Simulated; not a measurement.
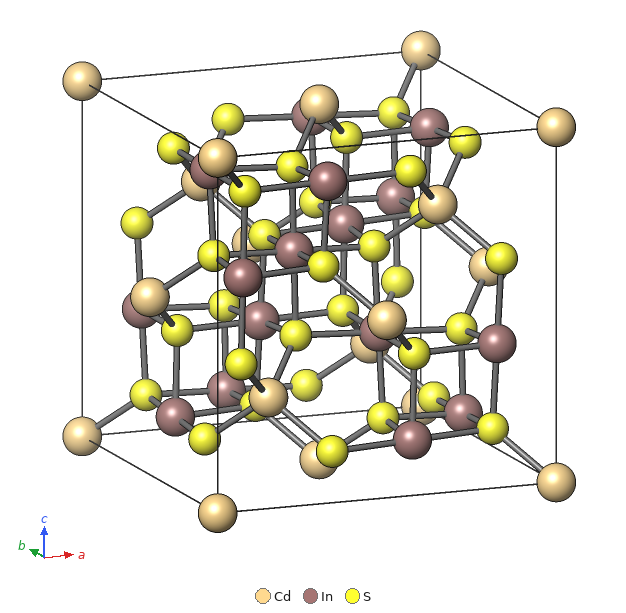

Structure drawing (ball-and-stick), viewed slightly off an axis. The conventional unit cell is drawn as a box.

CdIn$_{2}$S$_{4}$, spinel, space group Fd-3m (No. 227), a = 10.918 Å, b = 10.918 Å, c = 10.918 Å, α = 90.00°, β = 90.00°, γ = 90.00°. Provenance: a structure as deposited in the Crystallography Open Database. Earlier steps of the study may have refined or changed the cell and positions. It was run through an electronic-structure code as a DFT input.

This one geometry was computed with an electronic-structure code (DFT, plane waves, PAW) at six levels of theory: PBE with spin-orbit coupling, PBE, r2SCAN, HSE06, dielectric-dependent PBE0 (fraction 1/eps_inf of PBE) and r2SCAN0. It was relaxed beforehand with r2SCAN.

### Which level gives the highest pressure at this volume, and what does that say about its equilibrium volume?

Highest: PBE with spin-orbit coupling (1.8 GPa) and PBE (1.9 GPa), which points to the largest equilibrium volume. Lowest, with the smallest volume: r2SCAN0 (-1.2 GPa). Levels within 0.5 GPa of each other can't be told apart.

### How does the band gap change with the level of theory?

PBE: a gap of 1.20 eV, indirect; PBE with spin-orbit coupling: a gap of 1.20 eV, indirect; r2SCAN: a gap of 1.77 eV, indirect; dielectric-dependent PBE0 (fraction 1/eps_inf of PBE): a gap of 2.12 eV, indirect; HSE06: a gap of 2.22 eV, indirect; r2SCAN0: a gap of 3.26 eV, indirect.

### Collect the results in a table.

| level | cutoff (eV) | k-mesh of the run's cell | gap (eV) | pressure (GPa) |
| --- | --- | --- | --- | --- |
| PBE with spin-orbit coupling | 420 | 4×4×4 | 1.20 | 1.8 |
| PBE | 420 | 4×4×4 | 1.20 | 1.9 |
| r2SCAN | 500 | 4×4×4 | 1.77 | 0.0 |
| HSE06 | 420 | 2×2×2 | 2.22 | -0.1 |
| dielectric-dependent PBE0 (fraction 1/eps_inf of PBE) | 420 | 2×2×2 | 2.12 | 0.7 |
| r2SCAN0 | 500 | 2×2×2 | 3.26 | -1.2 |

Gaps are taken on the k-mesh, the band path or extra points of each run.

Time and hardware: 6 timed runs behind this (inputs of 14 atoms) took 14 s to 3.3 min of wall time each (median 99 s), on 4 threads of Arm Neoverse V1. For example: r2SCAN single point, 14 s; PBE band structure, 18 s; HSE06 single point, 1.9 min; r2SCAN0 single point, 2.6 min. Launch command: `dft run input.yaml --threads 4 --pin off --max-ram 7372MiB --backend cpu --events-out ev --progress --plain --runs-dir out`. The times give a sense of scale, and aren't a controlled comparison. The hosts were shared, so the times are rough. The program was a development build.
